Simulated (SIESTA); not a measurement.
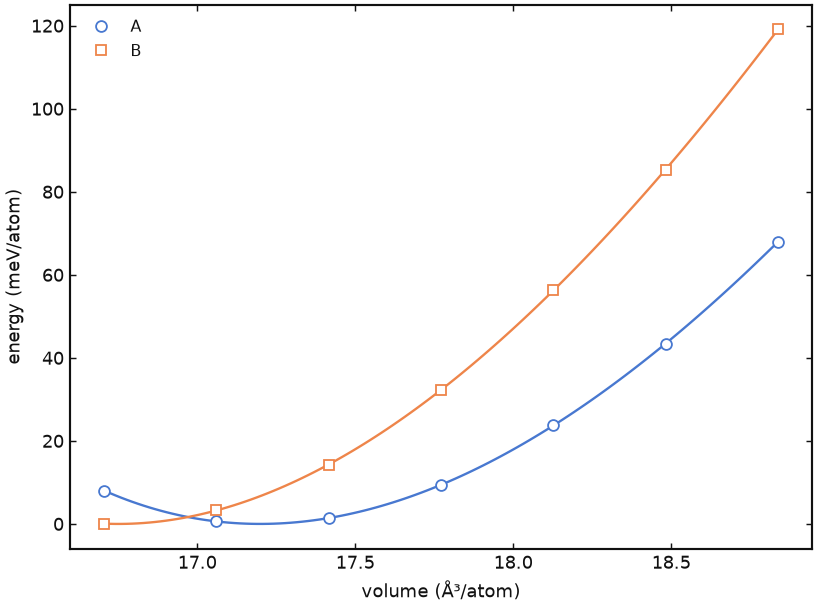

The figure compares two calculations of the energy against volume, each curve from its own zero. The first is for Au, space group P6_3/mmc (No. 194).

The cell holds 2 atoms.

Calculation (SIESTA 5.4.2): DFT in numerical atomic orbitals with pseudopotentials, no spin polarisation; energies at scaled volumes of the given cell, shape and fractions fixed, counted from the fit's minimum, third-order Birch-Murnaghan fit. Level: LDA.

```
         setting                                                                     value
          k mesh                                                                   11×11×6
     occupations                                                               Fermi–Dirac
  smearing width                                                                   0.05 eV
      potentials  PseudoDojo 0.4 standard, converted to PSML, two zetas on semicore shells
program settings                                             basis DZP, mesh cutoff 800 Ry
```

In the second, the level changes from LDA to PBEsol.

Q: Which of A and B is the second calculation, and what did the change do?

A: A. The equilibrium volume rises from 16.75 to 17.20 Å³/atom (+2.7 %) and the bulk modulus falls from 188 to 170 GPa (−10 %).

For LDA, limits of the calculation: the fit and the printed pressures may not fully agree, or the minimum may lie near the end of the range; mulliken charges mean little with such far-reaching orbitals; short basis over semicore shells; spin-orbit coupling left out, heavy elements; the atomic fractions, and in a volume scan the shape, are frozen while scaling, which makes layered, chain and framework solids too stiff.

For PBEsol, limits of the calculation: mulliken charges mean little with such far-reaching orbitals; short basis over semicore shells; spin-orbit coupling left out, heavy elements; the atomic fractions, and in a volume scan the shape, are frozen while scaling, which makes layered, chain and framework solids too stiff.

V0 and the bulk modulus come from third-order Birch–Murnaghan fits.

Wall times with 2 atoms in the input: PBEsol single point (7 runs), 42 to 48 s each; LDA single point (7 runs), 44 to 50 s each; PBEsol equation of state, 5.2 min; LDA equation of state, 5.5 min. They ran on one thread of AMD EPYC 7R43 (Zen 3) or Intel Xeon Platinum 8259CL (Skylake/Cascade Lake). The times give a sense of scale, and aren't a controlled comparison. The hosts were shared with other jobs.
